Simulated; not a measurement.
System: HfOs, space group Pm-3m (No. 221).

Starting cell:
```
CELL_PARAMETERS angstrom
3.23900 0.00000 0.00000
0.00000 3.23900 0.00000
0.00000 0.00000 3.23900
ATOMIC_POSITIONS crystal
Hf 0.00000 0.00000 0.00000
Os 0.50000 0.50000 0.50000
```

Computed with an electronic-structure code: homogeneous strain of a crystal along one Voigt pattern with engineering shear, fractional coordinates fixed, by plane-wave density functional theory with PAW datasets, free energies less that of the undisturbed cell, pressure positive in compression; scalar-relativistic. Level: r2SCAN, no spin polarisation.

| setting | value |
| --- | --- |
| wave cutoff | 500 eV |
| k mesh | 14×14×14 |
| occupations | Gaussian |
| smearing width | 0.15 eV |
| k shift | (0, 0, 0) (mesh steps) |
| start | as given |
| strain pattern | (1, -1, 0, 0, 0, 0) (xx yy zz yz xz xy with engineering shear) |

The points at strain −0.015, −0.005, 0.01 and 0.02 follow from computed ones by symmetry.

Describe the result: the energy change, tensile stress summed over the strain pattern and pressure against strain. The strain takes the values −0.0200, −0.0150, −0.0100, −0.0050, 0.0000, 0.0025, 0.0050, 0.0075, 0.0100, 0.0125, 0.0150, 0.0175, 0.0200.

The energy change is 13.72 meV/atom at strain −0.0200 and 13.72 meV/atom at 0.0200; the lowest computed point is at strain 0.0000 (0.00 meV/atom). The tensile stress summed over the strain pattern rises from −12.9 GPa at strain −0.0200 to 12.9 GPa at 0.0200, and changes sign near 0.0000. The pressure goes from 1.343 GPa at strain −0.0200 to 1.343 GPa at 0.0200, not monotonically, with a low of 1.154 GPa at 0.0000. The slope of tensile stress is 645 GPa.

```json
{"strain": "-0.0200", "energy change (meV/atom)": "13.72", "tensile stress summed over the strain pattern (GPa)": "-12.9", "pressure (GPa)": "1.343"}
{"strain": "-0.0150", "energy change (meV/atom)": "7.72", "tensile stress summed over the strain pattern (GPa)": "-9.7", "pressure (GPa)": "1.260"}
{"strain": "-0.0100", "energy change (meV/atom)": "3.43", "tensile stress summed over the strain pattern (GPa)": "-6.4", "pressure (GPa)": "1.201"}
{"strain": "-0.0050", "energy change (meV/atom)": "0.86", "tensile stress summed over the strain pattern (GPa)": "-3.2", "pressure (GPa)": "1.166"}
{"strain": "0.0000", "energy change (meV/atom)": "0.00", "tensile stress summed over the strain pattern (GPa)": "0.0", "pressure (GPa)": "1.154"}
{"strain": "0.0025", "energy change (meV/atom)": "0.21", "tensile stress summed over the strain pattern (GPa)": "1.6", "pressure (GPa)": "1.157"}
{"strain": "0.0050", "energy change (meV/atom)": "0.86", "tensile stress summed over the strain pattern (GPa)": "3.2", "pressure (GPa)": "1.166"}
{"strain": "0.0075", "energy change (meV/atom)": "1.93", "tensile stress summed over the strain pattern (GPa)": "4.8", "pressure (GPa)": "1.181"}
{"strain": "0.0100", "energy change (meV/atom)": "3.43", "tensile stress summed over the strain pattern (GPa)": "6.4", "pressure (GPa)": "1.201"}
{"strain": "0.0125", "energy change (meV/atom)": "5.36", "tensile stress summed over the strain pattern (GPa)": "8.1", "pressure (GPa)": "1.228"}
{"strain": "0.0150", "energy change (meV/atom)": "7.72", "tensile stress summed over the strain pattern (GPa)": "9.7", "pressure (GPa)": "1.260"}
{"strain": "0.0175", "energy change (meV/atom)": "10.51", "tensile stress summed over the strain pattern (GPa)": "11.3", "pressure (GPa)": "1.299"}
{"strain": "0.0200", "energy change (meV/atom)": "13.72", "tensile stress summed over the strain pattern (GPa)": "12.9", "pressure (GPa)": "1.343"}
```

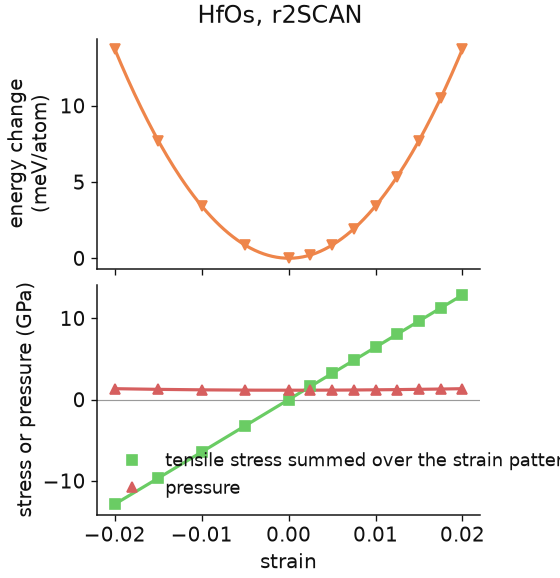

Caveats: reference crystal is not relaxed.

Cost: 9 of the runs behind this (r2SCAN single point; inputs of 2 atoms) took 15 to 65 s of wall time each (median 56 s), on one thread of Arm Neoverse V2. Launch command: `dft run input.yaml --threads 1 --pin off --max-ram 2560MiB --backend cpu --events-out ev --progress --plain --runs-dir out`. The hosts were shared, so the times are rough. The program was a development build.
